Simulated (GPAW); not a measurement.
TaC

Input file:

```
from ase.dft.bandgap import bandgap
from ase.io import read, write
from ase.units import Bohr, GPa
from gpaw import GPAW, PW
from gpaw.elf import elf_from_dft_calculation

atoms = read('POSCAR')

calc = GPAW(mode=PW(800),
            xc='PBE',
            kpts={'size': (10, 10, 10), 'gamma': True},
            occupations={'name': 'methfessel-paxton', 'order': 0, 'width': 0.023},
            nbands=19,
            convergence={'density': 1e-05, 'energy': 1e-05},
            maxiter=150,
            txt='gpaw.txt')
atoms.calc = calc
energy = atoms.get_potential_energy()
forces = atoms.get_forces()
stress = atoms.get_stress()
calc.write('gs.gpw')
write('result.traj', atoms)
print(f'Energy: {energy:.6f} eV')
print('Forces (eV/A):')
print(forces.round(4))
print('Stress (GPa):', (stress / GPa).round(3))
print('Fermi level:', round(calc.get_fermi_level(), 4), 'eV')
print(f'Gap: {bandgap(calc)[0]:.4f} eV, direct: {bandgap(calc, direct=True)[0]:.4f} eV')

# fields on the real-space grid
write('density.cube', atoms, data=calc.get_pseudo_density() * Bohr**3)
write('potential.cube', atoms, data=calc.get_electrostatic_potential())
write('elf.cube', atoms, data=elf_from_dft_calculation(calc).data)
```

Launched as:

```sh
OMP_NUM_THREADS=1 python run.py
```

Below, planes, directions and counts refer to the conventional cell (a = 4.45 Å, b = 4.45 Å, c = 4.45 Å, α = 90.00°, β = 90.00°, γ = 90.00°).

Space group Fm-3m; computed pressure about 7 GPa in this cell.

All numbers below come from Kohn-Sham DFT of a periodic cell, PBE, GPAW PAW data sets (gpaw-data 1.2.1) in GPAW 26.7.0.

Core electrons are frozen (PAW), and the valence fields are smoothed inside the atomic spheres.

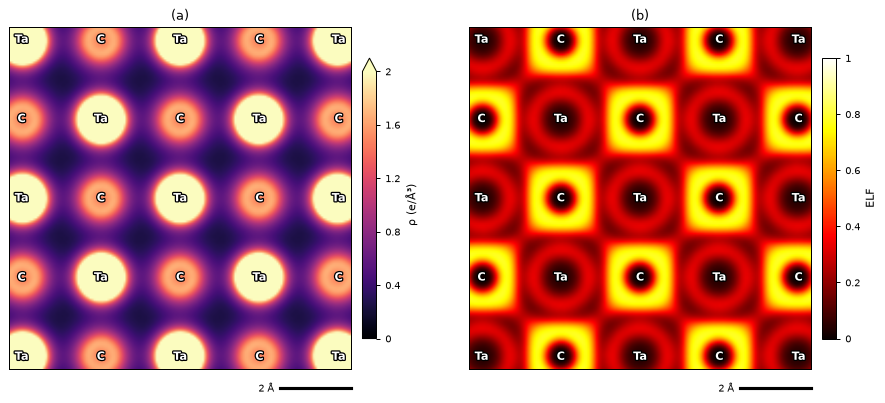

Figure 1. (a) valence charge density (pseudo); (b) electron localisation function on the (001) plane of the conventional cell.

### Describe what can be read from this map.

- The section cuts through Ta and C sites.
- Ta–C (2.22 Å): the density is about 0.58 e/Å³ at the midpoint; the ELF peaks at about 0.75 in the valence shell of C, 0.7 Å from its nucleus, and is about 0.30 at the midpoint.
- Between the atoms the lowest density in this plane is 0.25 e/Å³.

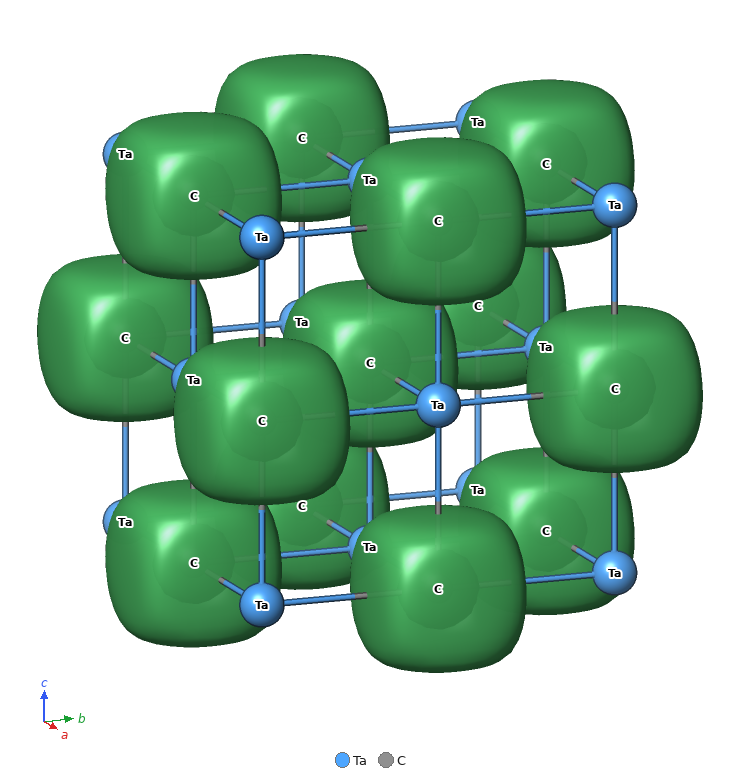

Figure 2. Isosurface of the ELF at 0.55 (green), seen slightly off an axis. Core shells and regions of very low density are left out. Sticks mark near contacts.

### Identify the bonds, lone pairs and shells in this picture.

The surface consists of four regions wrapped around C (the valence shell of each), counted in one cell of 8 atoms. Any copies at cell faces, edges or corners count once.

The PBE single point behind this (2 atoms in its input) took 23 s of wall time on one thread of Arm Neoverse V1. The host was shared, so the time is rough.
